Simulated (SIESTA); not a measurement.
## Energy of Ta2O5 along an even scaling of the cell

System: Ta2O5 (P1, 7 atoms in the cell).
Method: Kohn-Sham DFT of a periodic cell, LDA, PseudoDojo 0.4 standard, converted to PSML, no spin polarisation (SIESTA 5.4.2).

The 7 runs differ only in the geometry, by an even scaling of the cell at fixed fractional positions. The structure derives from a Materials Project entry.

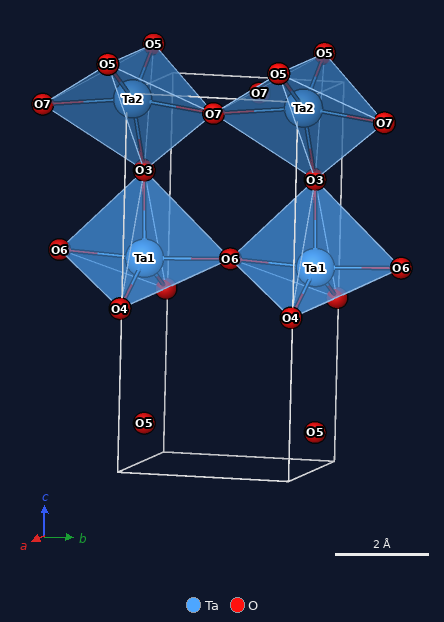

Figure 1. The structure of run 4 (polyhedral view of the cell of the calculation, seen slightly off an axis; polyhedra are completed across the faces of the cell; atoms are numbered from 1 in the order of the input).

## Input of run 4
```
SystemName                      Ta2O5
SystemLabel                     Ta2O5
NumberOfSpecies                 2
NumberOfAtoms                   7
%block ChemicalSpeciesLabel
  1  73 Ta
  2   8 O
%endblock ChemicalSpeciesLabel

LatticeConstant                 1.0 Ang
%block LatticeVectors
     3.4007806779     0.0000000000     0.0000000000
    -0.0080609508     3.8602487442     0.0000000000
    -0.6998625593    -0.1082902230     8.1817118196
%endblock LatticeVectors
AtomicCoordinatesFormat         Fractional
%block AtomicCoordinatesAndAtomicSpecies
     0.5112870000     0.9962310000     0.5382610000  1  Ta
     0.9072620000     0.0085620000     0.9801510000  1  Ta
     0.5802890000     0.0003440000     0.7739940000  2  O
     0.9828890000     0.9861870000     0.4301210000  2  O
     0.4724740000     0.0085800000     0.1014310000  2  O
     0.4936770000     0.4934820000     0.5479100000  2  O
     0.9921220000     0.5066140000     0.9581320000  2  O
%endblock AtomicCoordinatesAndAtomicSpecies

%block kgrid.MonkhorstPack
    6   0   0  0.0
    0   5   0  0.0
    0   0   3  0.0
%endblock kgrid.MonkhorstPack
XC.Functional                   LDA
XC.Authors                      PW92
PAO.BasisSize                   DZP
PAO.EnergyShift                 0.003 Ry
Mesh.Cutoff                     800 Ry
OccupationFunction              FD
ElectronicTemperature           0.05 eV
MaxSCFIterations                120
SCF.MustConverge                false
SCF.Mixer.Method                Pulay
SCF.Mixer.Weight                0.25
SCF.Mixer.History               8
SCF.DM.Tolerance                5.0e-05
SCF.H.Tolerance                 1.0e-03 eV
WriteForces                     true
Charge.Mulliken                 end
%block PAO.Basis
  Ta 5
  n=5 0 2
    3.138 0.000
  n=6 0 2
    7.656 0.000
  n=5 1 2
    3.782 0.000
  n=6 1 1
    7.656
  n=5 2 2
    7.124 0.000
%endblock PAO.Basis
```

Command:
```bash
siesta Ta2O5.fdf > Ta2O5.out 2>&1
```

Lattice vectors (Å) and fractional positions of run 4:
```
   3.400781    0.000000    0.000000
  -0.008061    3.860249    0.000000
  -0.699863   -0.108290    8.181712
Ta  0.511287  0.996231  0.538261
Ta  0.907262  0.008562  0.980151
O   0.580289  0.000344  0.773994
O   0.982889  0.986187  0.430121
O   0.472474  0.008580  0.101431
O   0.493677  0.493482  0.547910
O   0.992122  0.506614  0.958132
```

Run 6 differs from it as follows:
```diff
-     3.4007806779     0.0000000000     0.0000000000
-    -0.0080609508     3.8602487442     0.0000000000
-    -0.6998625593    -0.1082902230     8.1817118196
+     3.4455329241     0.0000000000     0.0000000000
+    -0.0081670281     3.9110473163     0.0000000000
+    -0.7090723333    -0.1097152578     8.2893782694
```

## Results, with one run withheld

| run | volume per atom (Å³) | free energy per atom, from the lowest run given (meV) | pressure (GPa) | gap on the mesh (eV) |
| --- | --- | --- | --- | --- |
| 1 | 14.423 | 6.37 | 5.73 | 2.44 |
| 2 | 14.730 | 0.00 | 1.01 | 2.38 |
| 3 | 15.037 | 2.20 | −3.22 | 2.32 |
| 4 | 15.344 | 12.07 | −7.00 | 2.26 |
| 5 | 15.651 | 28.80 | −10.40 | 2.21 |
| 6 | 15.958 | ? | ? | ? |
| 7 | 16.265 | 80.15 | −16.19 | 2.10 |

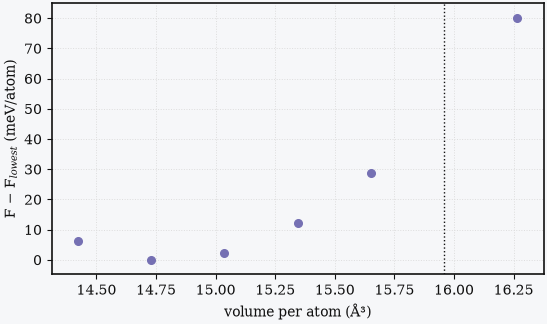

Figure 2. Free energy per atom of the runs given; the dotted line marks run 6.

Estimate the energy of run 6 from the others.

A cubic polynomial in V^(−2/3) (the Birch–Murnaghan form), fitted to the 6 runs given, misses them by at most 0.01 meV per atom. With x = V^(−2/3) − 0.16281 Å⁻², it reads F = 7.286 − 4862.3 x + 7.8585e+05 x² + 6.8455e+05 x³ (meV per atom). At run 6 it gives 51.71 meV per atom, and the run itself gives 51.70. The slope of the fit gives a pressure −dF/dV of −13.45 GPa there, and the run prints −13.45 GPa. The fit has its minimum at 14.800 Å³ per atom, where V d²F/dV² gives 210 GPa. Cell shape and fractional positions are held, so this is the stiffness under even scaling; the relaxed bulk modulus wasn't computed and can be far lower in a crystal of layers, chains or molecules like this one. The gap on the mesh goes, without turning, from 2.44 eV in run 1 to 2.10 eV in run 7; run 6 has 2.15 eV. These are gaps of this functional on this mesh, which can miss the band edges; they aren't the measured gap.

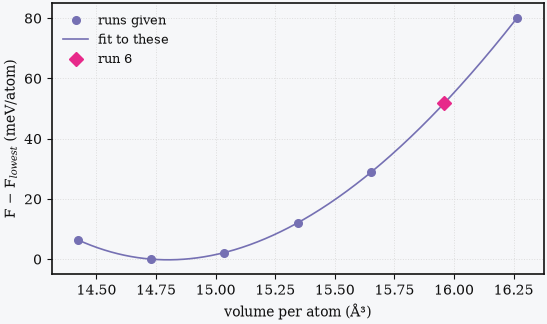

Figure 3. The fit and the withheld run.

## Some lines of the output (run 6)
```
[...]
outcell: Cell volume (Ang**3)        :    111.7047
stepf: Fermi-Dirac step function
siesta: Etot    =     -5768.963267
siesta: FreeEng =     -5768.963267
        iscf     Eharris(eV)        E_KS(eV)     FreeEng(eV)     dDmax    Ef(eV) dHmax(eV)
siesta: E_KS(eV) =            -5797.0161
siesta: E_KS - E_eggbox =     -5797.0161
siesta: Etot    =     -5797.016136
siesta: FreeEng =     -5797.016136
siesta:         Fermi =      -5.733751
siesta: Cell volume =        111.704696 Ang**3
    Orbital volume contribution        =           3.888055 eV
```

Notes: Points of doubt noted for this run: mulliken charges of long orbitals. Spin–orbit coupling is left out, which matters for Ta. With a small basis of atomic orbitals these values can differ much from converged plane-wave results.

Time and hardware: 7 timed runs behind this (LDA single point; inputs of 7 atoms) took 4.4 to 6.1 min of wall time each (median 5 min), on one thread of Intel Xeon at 2.5 GHz (Skylake/Cascade Lake). Launch command of the longest: `siesta < Ta2O5.fdf > Ta2O5.out 2>&1`. The hosts were shared with other jobs.
